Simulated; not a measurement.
System: SnSe$_{2}$ (slab), 6 atoms in the cell, bilayer, upper layer shifted by (0, 0). Starting structure of the relaxation:

```yaml
crystal:
  lattice:
    - [3.82468, 0.00000, 0.00000]
    - [-1.91234, 3.31227, 0.00000]
    - [0.00000, 0.00000, 45.40441]
  atoms:
    - { symbol: Se, position: [0.66667, 0.33333, 0.39316] }
    - { symbol: Sn, position: [0.00000, 0.00000, 0.42841] }
    - { symbol: Se, position: [0.33333, 0.66667, 0.46366] }
    - { symbol: Se, position: [0.66667, 0.33333, 0.53634] }
    - { symbol: Sn, position: [0.00000, 0.00000, 0.57159] }
    - { symbol: Se, position: [0.33333, 0.66667, 0.60684] }
```

Level of theory: DFT PBE+D3(BJ), scalar-relativistic, plane waves, PAW, no spin polarisation, 12×12×1 k mesh, 420 eV cutoff, Gaussian smearing of 0.02 eV.

What does the potential across the slab give for the band edges against vacuum?

From the vacuum level at the right face the ionisation potential is 5.91 eV and the electron affinity 5.28 eV; the left face gives the same. The slab's gap, their difference before rounding, is 0.64 eV. The two vacuum levels agree, so the slab has no net dipole along its normal. The outermost atoms are 9.2 Å apart, which leaves 36.2 Å of vacuum in a cell 45.4 Å high.

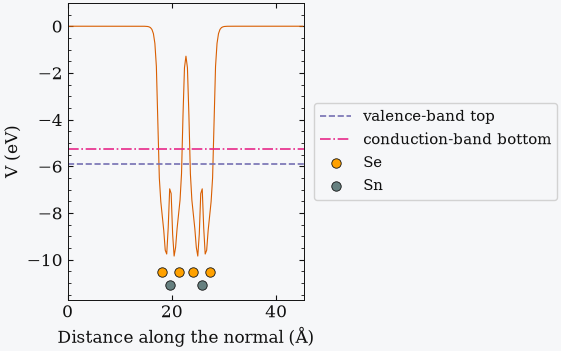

Plane-averaged electrostatic potential energy of an electron across the slab; circles at the bottom mark the heights of the atoms (positions after relaxation).

Run time: the PBE+D3(BJ) relaxation behind this (6 atoms in its input) took 2.3 min on 2 threads of Arm Neoverse V2, with a peak memory of 1 GiB. The command was `dft run input.yaml --threads 2 --pin off --max-ram 5120MiB --backend cpu --events-out ev --progress --plain --runs-dir out`. The host was shared, and the program was a development build.
